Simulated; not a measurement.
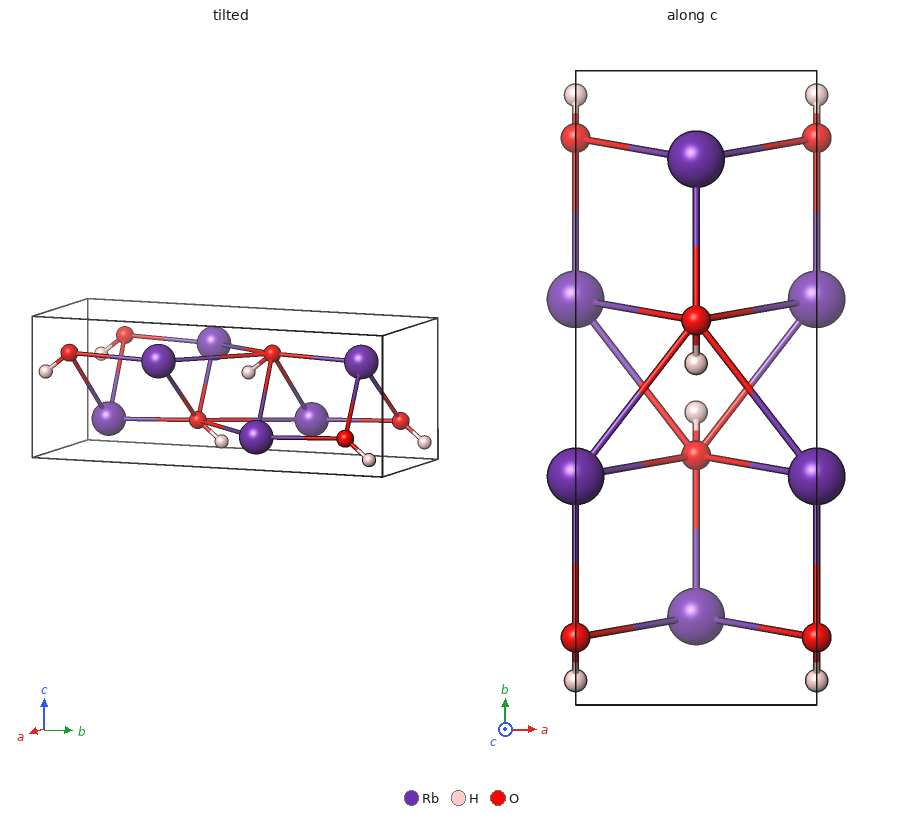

Drawn in the ball-and-stick manner and seen slightly off an axis and along the c axis. The frame is the conventional unit cell; atoms at its boundary are shown with their periodic copies.

RbHO, space group Cmc2_1 (No. 36), a = 4.268 Å, b = 11.230 Å, c = 4.219 Å, α = 90.00°, β = 90.00°, γ = 90.00°. It goes back to a structure listed in the Materials Project. The cell was then strained or its atoms displaced on purpose. An electronic-structure calculation with the program was run on it.

This one geometry was computed with an electronic-structure code (DFT, plane waves, PAW) at three levels of theory: PBE, r2SCAN and HSE06. It was relaxed with r2SCAN and then strained.

Which level gives the highest pressure at this volume, and what does that say about its equilibrium volume?

Highest: PBE (0.4 GPa), which points to the largest equilibrium volume. Lowest, with the smallest volume: r2SCAN (-1.4 GPa) and HSE06 (-1.0 GPa). Levels within 0.5 GPa of each other can't be told apart.

How does the band gap change with the level of theory?

PBE: a gap of 3.43 eV, direct; r2SCAN: a gap of 4.04 eV, direct; HSE06: a gap of 5.02 eV, direct.

Collect the results in a table.

| level | cutoff (eV) | k-mesh of the run's cell | gap (eV) | pressure (GPa) |
| --- | --- | --- | --- | --- |
| PBE | 420 | 6×6×6 | 3.43 | 0.4 |
| r2SCAN | 500 | 6×6×6 | 4.04 | -1.4 |
| HSE06 | 420 | 4×4×4 | 5.02 | -1.0 |

Gaps are taken on the k-mesh, the band path or extra points of each run.

Wall-clock times with 6 atoms in the input: PBE single point, 7.5 s; r2SCAN single point, 16 s; HSE06 single point, 1.7 min. They ran on 4 threads of Arm Neoverse N1. Launch command: `dft run input.yaml --threads 4 --pin off --max-ram 4608MiB --backend cpu --events-out ev --progress --plain --runs-dir out`. The times give a sense of scale, and aren't a controlled comparison. The hosts were shared, and the program was a development build.
